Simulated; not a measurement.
System: ZnO, space group P6_3mc (No. 186).

Starting cell:
```yaml
crystal:
  lattice:
    - [3.24931, 0.00000, 0.00000]
    - [-1.62465, 2.81398, 0.00000]
    - [0.00000, 0.00000, 5.20571]
  atoms:
    - { symbol: Zn, position: [0.66667, 0.33333, 0.00000] }
    - { symbol: Zn, position: [0.33333, 0.66667, 0.50000] }
    - { symbol: O, position: [0.33333, 0.66667, 0.87901] }
    - { symbol: O, position: [0.66667, 0.33333, 0.37901] }
```

Calculation: all-electron LAPW DFT, no spin polarisation; energies at scaled volumes of the given cell, shape and fractions fixed, counted from the fit's minimum, third-order Birch-Murnaghan fit. Level: LDA.

```json
{"setting": "k mesh", "value": "9×9×5"}
{"setting": "occupations", "value": "Fermi–Dirac"}
{"setting": "smearing width", "value": "0.05 eV"}
{"setting": "potentials", "value": "all electron LAPW, scalar relativistic"}
{"setting": "program settings", "value": "basis error eV/atom 0.002"}
```

Describe the result: the energy against volume. The volume takes the values 11.19, 11.42, 11.66, 11.90, 12.14, 12.38, 12.61 Å³/atom.

A third-order Birch–Murnaghan fit gives V0 = 11.34 Å³/atom, B0 = 162 GPa and B′ = 4.5. The energy is 1.01 meV/atom at volume 11.19 Å³/atom and 59.91 meV/atom at 12.61 Å³/atom; the lowest computed point is at volume 11.42 Å³/atom (0.35 meV/atom), and no other minimum shows.

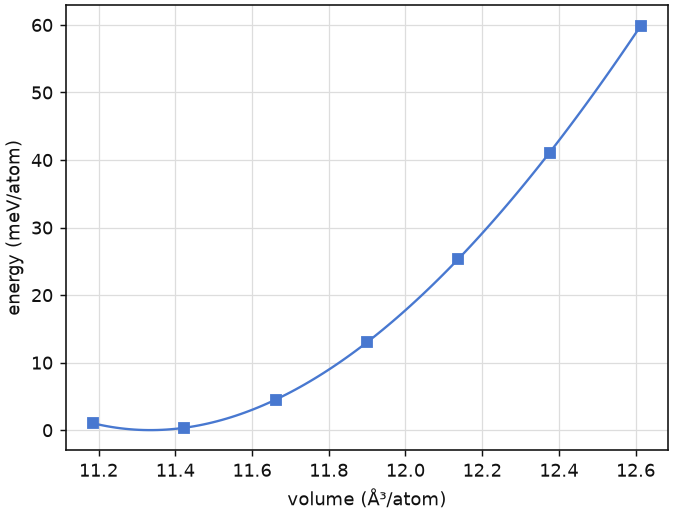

Note: the atomic fractions, and in a volume scan the shape, are frozen while scaling, which makes layered, chain and framework solids too stiff.

Run time: a run of the LDA equation of state behind this (4 atoms in its input) took 88 s on 2 threads of Intel Xeon 6975P-C (Granite Rapids). The host was shared, and the program was a development build.
